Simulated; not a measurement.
A periodic structure is given below.

```cif
data_structure
_symmetry_space_group_name_H-M 'P 1'
_symmetry_Int_Tables_number 1
_cell_length_a 3.2168
_cell_length_b 3.2168
_cell_length_c 25.4696
_cell_angle_alpha 90.000
_cell_angle_beta 90.000
_cell_angle_gamma 90.000
_cell_volume 263.56
loop_
_atom_site_label
_atom_site_type_symbol
_atom_site_fract_x
_atom_site_fract_y
_atom_site_fract_z
_atom_site_occupancy
Si1 Si 0.00000 0.00000 0.29447 1
Mo1 Mo 0.50000 0.50000 0.34544 1
Si2 Si 0.00000 0.00000 0.39642 1
Si3 Si 0.50000 0.50000 0.44903 1
Mo2 Mo 0.00000 0.00000 0.50000 1
Si4 Si 0.50000 0.50000 0.55097 1
Si5 Si 0.00000 0.00000 0.60358 1
Mo3 Mo 0.50000 0.50000 0.65456 1
Si6 Si 0.00000 0.00000 0.70553 1
```

**What crystal do these data define?**

The formula is Si₂Mo. With Z = 3, the cell contains 6 Si, 3 Mo. Mo takes two kinds of site: 2h with nine Si at 2.62 to 2.64 Å; 1b with ten Si at 2.62 to 2.64 Å. Not all metal-metal contacts are counted. The bonds build Si2Mo layers parallel to (001).

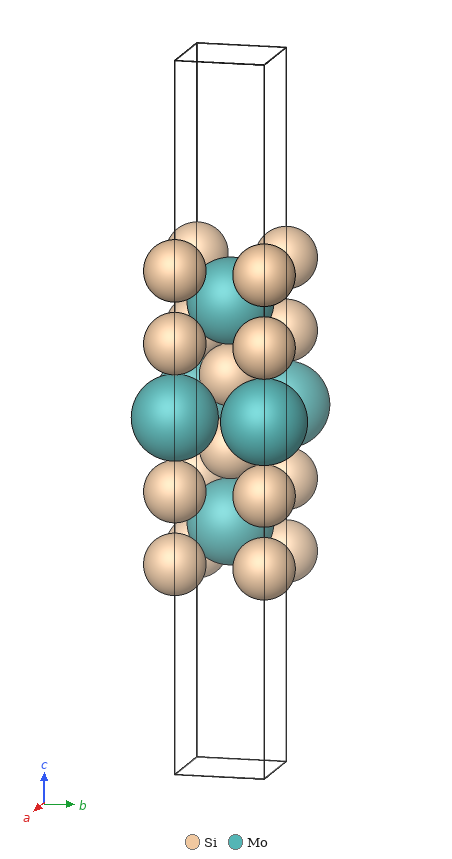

Crystal structure, space-filling style, seen slightly off an axis. The simulation cell is outlined; an atom on or near a face, edge or corner is repeated at each equivalent position.

The model was built from a structure as deposited in the Crystallography Open Database, from which, or from its relaxed cell, a slab was cut. Earlier steps of the study, as a rule a relaxation of our own, may have changed the cell and positions, so they can lie some per cent off the listed ones. An electronic-structure calculation with the program was run on it.
